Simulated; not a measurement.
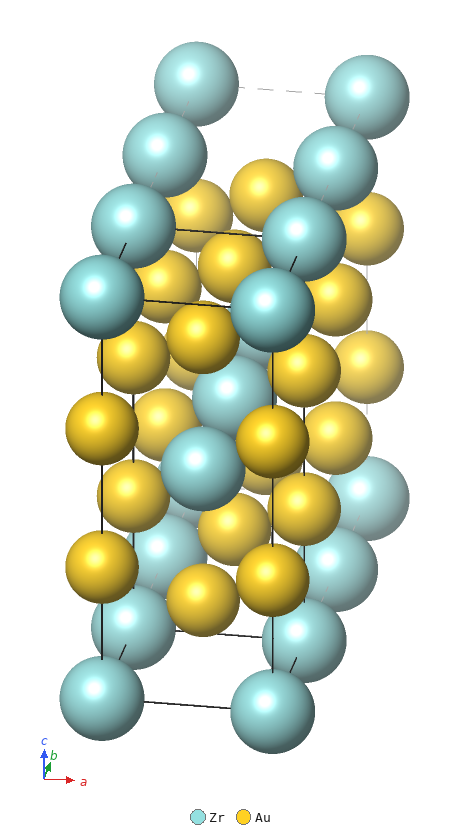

View from a general direction, drawn as a spheres-only model. The structure is repeated 1×3×1 times; solid lines mark one conventional unit cell.

Give a description of the structure.

- Composition: ZrAu2.
- The symmetry is that of I4/mmm (No. 139), on a body-centred tetragonal lattice.
- In the cell are 2 Zr, 4 Au, which makes 2 formula units.
- The coordination shell of Zr holds ten Au. The coordination shell of Au holds five Zr and five Au. Some metal-metal contacts may not be counted.

The initial geometry was a structure listed in the Materials Project, with elements exchanged, so it need not be a known form of the compound. The cell was then strained or its atoms displaced on purpose. A calculation with the program used it as input.

Time and hardware: the PBE single point behind this (3 atoms in its input) took 51 s (wall time) on one thread (processor not recorded). The program was a development build.
